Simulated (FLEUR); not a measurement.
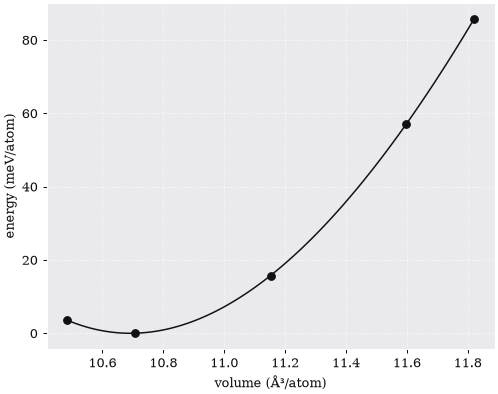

The plot gives the computed energy against volume for HfO₂, space group Fm-3m (No. 225).

Cell as given: a = 3.617 Å, b = 3.617 Å, c = 3.617 Å, α = 60.00°, β = 60.00°, γ = 60.00°; 3 atoms.

Calculation (FLEUR MaX-R8.1 (later development tree)): all-electron LAPW DFT, no spin polarisation; energies at scaled volumes of the given cell, shape and fractions fixed, counted from the fit's minimum, third-order Birch-Murnaghan fit. Level: SCAN.

```json
{"setting": "k mesh", "value": "9×9×9"}
{"setting": "occupations", "value": "Fermi–Dirac"}
{"setting": "smearing width", "value": "0.05 eV"}
{"setting": "potentials", "value": "all electron"}
{"setting": "program settings", "value": "basis FLAPW, kmax 5 1/bohr"}
```

The numbers behind the figure:

| volume (Å³/atom) | energy (meV/atom) |
| --- | --- |
| 10.48 | 3.59 |
| 10.71 | 0.06 |
| 11.15 | 15.71 |
| 11.60 | 57.19 |
| 11.82 | 85.82 |
